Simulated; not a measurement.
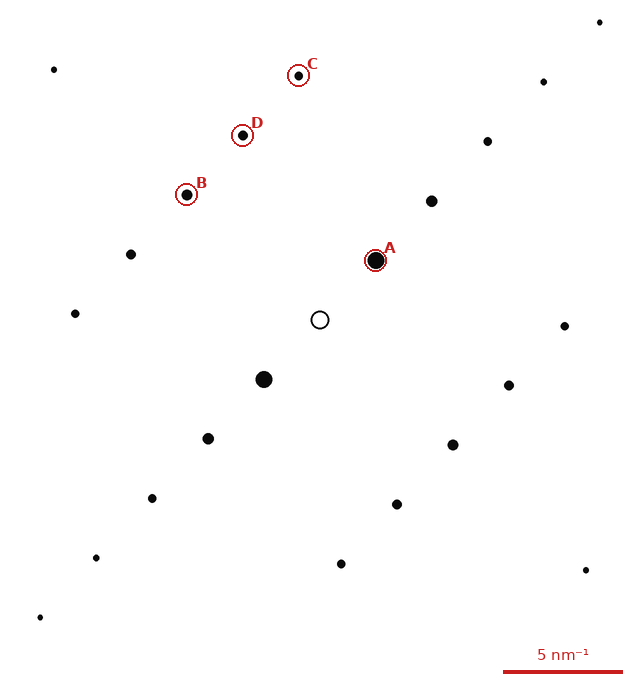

The pattern is a kinematic simulation for 300 kV electrons (no multiple scattering; isotropic B = 1 Å²). The zone axis points towards the electron source and the pattern is seen from the source side.

The sample is Sr, space group Fm-3m (No. 225), a = 5.81 Å. Structure: the geometry relaxed with the program, DFT, LDA (PW92), plane waves (420 eV) with PAW, scalar-relativistic.

Spot A is indexed 0 0 -2 and spot B -2 4 0.

Index the other marked spots.

C = 2A + B = -2 4 -4 (d = 0.968 Å). D = A + B = -2 4 -2 (d = 1.185 Å).

Which zone axis is this?

The cross product of A and B is parallel to [210]; every spot obeys hu + kv + lw = 0.

What are the spacings of A and B and the angle between them?

d(A) = 2.903 Å, d(B) = 1.298 Å, and the angle is 90.0°.

Timing: a run of the calculation behind this needed 1.1 s of wall time on 4 threads (processor not recorded). The program was a development build.
